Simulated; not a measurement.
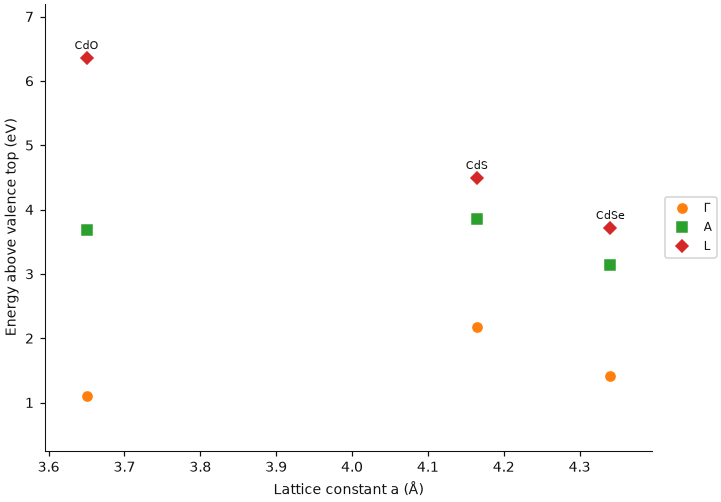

Lowest conduction level at each named k point, counted from the valence-band top at Γ, for three wurtzite crystals against the lattice constant, each in a cell relaxed with r2SCAN. All by the program with HSE06, with spin-orbit coupling, no moments; potentials: built-in PAW set.

How does the value at Γ change from O to Se?

Answer. CdO 1.10, CdS 2.17 and CdSe 1.41 eV: it doesn't move in one direction down the group.

With the valence top at Γ, which of these have their lowest conduction level there too?

Answer. CdO, CdS and CdSe (direct among these points).

| compound | a (Å) | k mesh | Γ (eV) | A (eV) | L (eV) |
| --- | --- | --- | --- | --- | --- |
| CdO | 3.650 | 6×6×4 | 1.10 | 3.68 | 6.35 |
| CdS | 4.165 | 6×6×2 | 2.17 | 3.86 | 4.49 |
| CdSe | 4.341 | 6×6×2 | 1.41 | 3.14 | 3.71 |

The PAW data sets were made with another functional. CdS and CdSe: the k mesh is coarse, so the values aren't converged, least of all with exact exchange. CdO: the k mesh is thin for exact exchange. The usual form of CdO is rocksalt.

Run times: 3 timed runs behind this (inputs of 4 atoms) needed 71 s to 4.4 min of wall time each, on 2 to 4 threads of various AMD EPYC, Arm Neoverse and Intel Xeon processors, plus one NVIDIA H100 GPU for one of the runs. The hosts were shared, and the program was a development build.
